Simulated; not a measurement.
# GaMo4S8: what the fields show

GaMo4S8, 52 atoms, a = 9.76 Å, b = 9.76 Å, c = 9.76 Å, α = 90.00°, β = 90.00°, γ = 90.00°.

Space group F-43m; computed without spin polarisation.

Method: DFT, PAW plane waves, r2SCAN.

The density is the valence pseudo-density of a PAW calculation; it isn't the true density close to the nuclei.

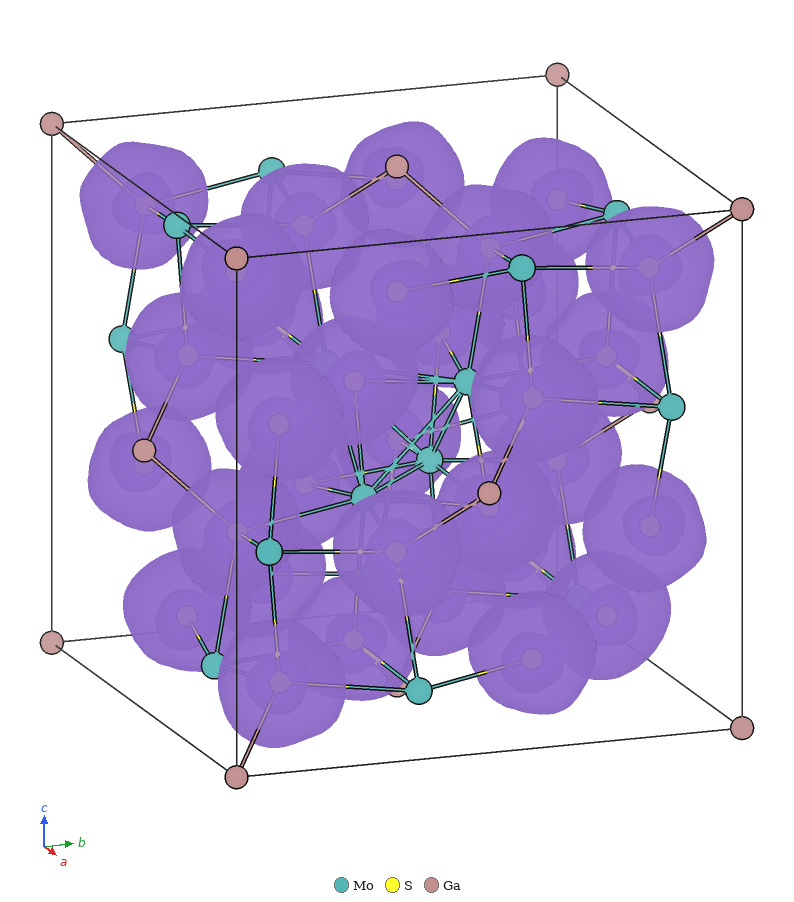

Figure 1. Isosurface of the electron localisation function at 0.7 (purple), seen slightly off an axis. Core shells and regions of very low density are left out. Sticks mark near contacts.

Where are the electrons localised?

The surface consists of 16 regions on S in which the atom's valence shell and bonds are merged and 16 regions wrapped around S (the valence shell of each), counted in one cell of 52 atoms. Regions shared between cells count once. Along the contacts the grid gives the following. Ga–S (2.28 Å): the ELF peaks at about 0.90 in the valence shell of S, 0.8 Å from its nucleus, and is about 0.70 at the midpoint. Mo–S (2.34 Å): the ELF peaks at about 0.80 in the valence shell of S, 0.8 Å from its nucleus, and is about 0.35 at the midpoint.

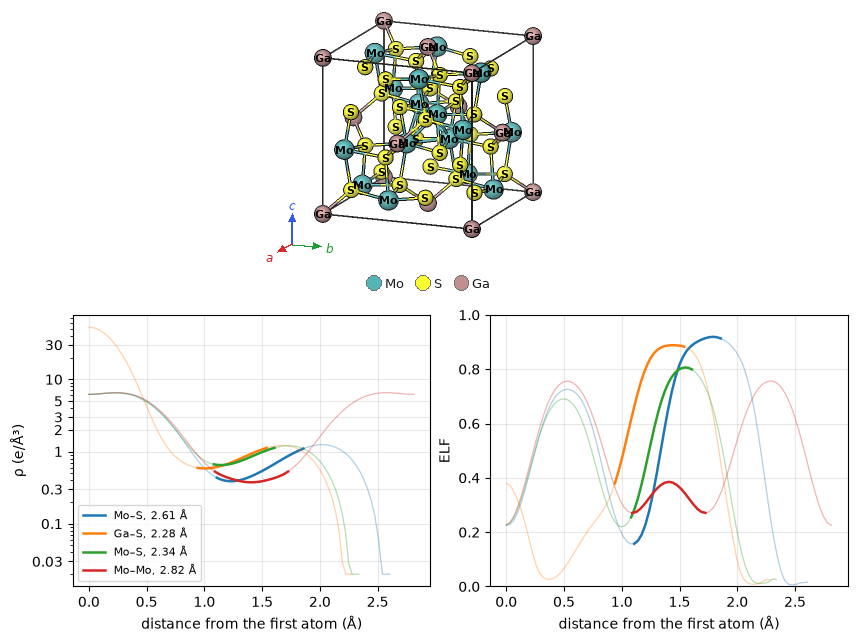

Figure 2. Valence charge density (pseudo) and ELF along straight lines between neighbouring atoms. Thin, pale parts lie inside the atomic spheres. The structure is drawn too.

Compare the contacts.

Mo–S (2.61 Å): ρ is about 0.4 e/Å³ halfway; the ELF peaks at about 0.90 in the valence shell of S, 0.8 Å from its nucleus, and is about 0.40 at the midpoint.
Ga–S (2.28 Å): ρ is about 0.63 e/Å³ halfway; the ELF peaks at about 0.90 in the valence shell of S, 0.8 Å from its nucleus, and is about 0.70 at the midpoint.
Mo–S (2.34 Å): ρ is about 0.65 e/Å³ halfway; the ELF peaks at about 0.80 in the valence shell of S, 0.8 Å from its nucleus, and is about 0.35 at the midpoint.
Mo–Mo (2.82 Å): ρ is about 0.37 e/Å³ halfway; the ELF is about 0.40 at the midpoint.

Does the calculation give a band gap?

It has no gap at the Fermi level in this calculation; for some compounds with open d or f shells that is a failure of the functional, or of the magnetic order tried, and not a property.

Which way does charge flow, and how much by Bader's partition?

Electrons move from Mo and Ga towards S. Bader charges: Mo +1.28, S −0.91 to −0.70 and Ga +1.31 e.

The run behind this (13 atoms in its input) needed 3.7 min (wall time) on 2 threads of Intel Xeon Platinum 8488C (Sapphire Rapids). Launch command: `dft run input.yaml --threads 2 --pin off --max-ram 3584MiB --backend cpu --events-out ev --progress --plain --runs-dir out`. The host was shared with other jobs. The program was a development build.
